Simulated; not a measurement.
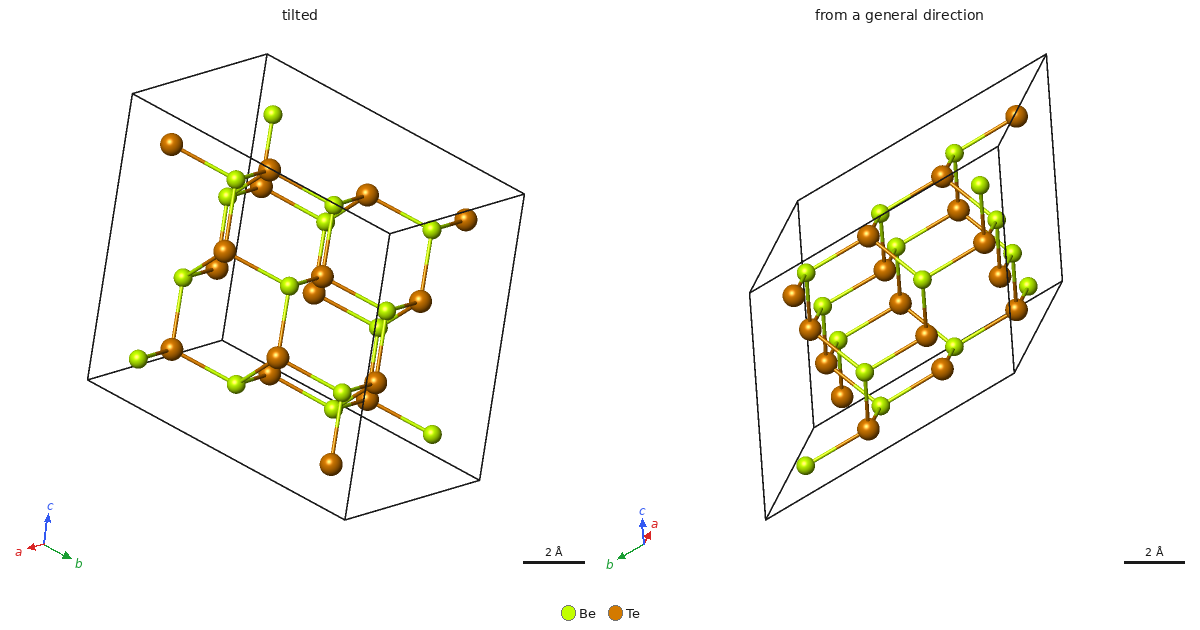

Shown here is a ball-and-stick view of the crystal, taken slightly off an axis and from a general direction. The edges of the supercell are marked. The host is BeTe, in a cell of 32 sites, and the cell is neutral.

**How does this supercell depart from the perfect host?**

A beryllium vacancy. Around the empty site lie four Te at about 2.4 Å.

Setup: unnamed code, DFT PBEsol, scalar-relativistic, plane waves, PAW; plane waves up to 420 eV, k-points on a 2×2×2 grid, Gaussian smearing of 0.01 eV, collinear spins.

**Is the defect magnetic?**

Yes, a net moment of 0.5 μB per cell in this solution, though bands are partly filled on the k-mesh, so it needn't be a moment of the defect.

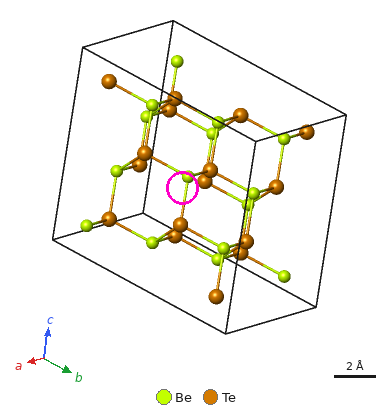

The same cell with a ring at the defect's site.

The atoms were relaxed in the host's cell with DFT PBEsol, scalar-relativistic, plane waves, PAW.

The PBEsol relaxation behind this (31 atoms in its input) took 16 s of wall time on 4 threads of AMD EPYC 9R45 (Zen 5), with a peak memory of 2.5 GiB. The machine was shared, so the time is rough. The program was a development build.
